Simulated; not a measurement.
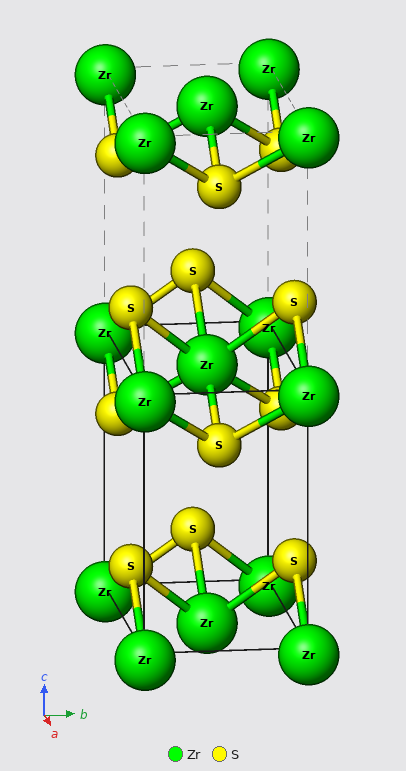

Drawn in the ball-and-stick manner and seen from a general direction. Solid lines give the conventional unit cell, repeated here 1×1×2 times. Cell: a = 6.287 Å, b = 3.630 Å, c = 5.850 Å, α = 90.00°, β = 90.00°, γ = 90.00°.

- The stoichiometry is ZrS$_{2}$.
- Space group Cm (No. 8), lattice base-centred monoclinic.
- The cell has 6 atoms, namely 2 Zr, 4 S.
- Zr sits among six S in a distorted octahedral arrangement at about 2.4 to 2.8 Å. S is linked to three Zr in a trigonal pyramidal arrangement at about 2.4 to 2.8 Å. Not all metal-metal contacts are counted.
- The bonds build ZrS2 layers parallel to (001).

It derives from a structure as deposited in the Crystallography Open Database. The cell was then strained or its atoms displaced on purpose. A calculation with the program used it as input.

At this level of theory the cell isn't at rest (force components up to 1.9 eV/Å), so its distances can differ from those at equilibrium, the more so the softer the solid.

Cost: the PBEsol single point behind this (3 atoms in its input) took 41 s (wall time) on one thread of Intel Xeon at 2.5 GHz (Skylake/Cascade Lake), with a peak memory of 0.56 GiB. The host was shared with other jobs. The program was a development build.
